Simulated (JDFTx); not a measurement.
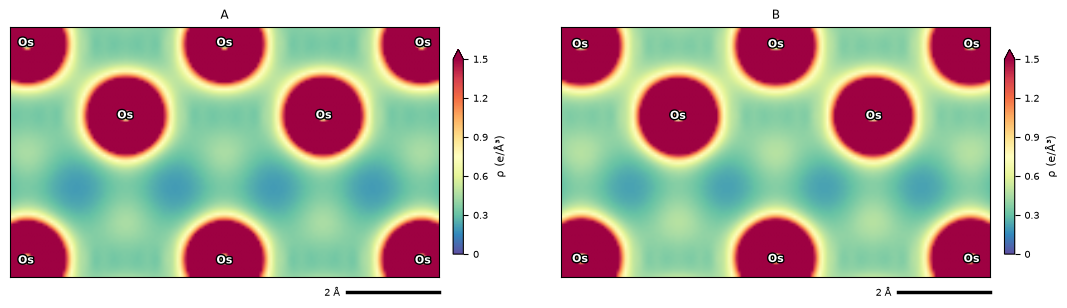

Os. The valence pseudo-density of two cells that differ in size, on the (110) plane of each (indices in the axes of the calculation cell), at one length scale and on one colour scale; one has 13.4 and the other 14.0 Å³ an atom.

Level of theory: JDFTx, Kohn-Sham DFT of a periodic cell, PBEsol, PseudoDojo-SR-PBEsol-0.4.1-standard.

In a pseudopotential calculation such maps are meaningful between the atoms, not at the nuclei.

Question: Which is the denser cell? Describe the effect of the change.

Answer: Panel B is the smaller cell, by 4 % in volume. From the larger cell to the smaller, the shortest Os–Os contact goes from 2.68 to 2.64 Å, and the density at its midpoint from 0.5 to 0.54 e/Å³; the pressure goes from −3.1 to 16 GPa.

Cost: of two timed runs behind this (PBEsol equation of state; inputs of 2 atoms), the shorter took 80 s of wall time and the longer 82 s, on one thread of Arm Neoverse V2. The hosts were shared with other jobs, which can slow a run.
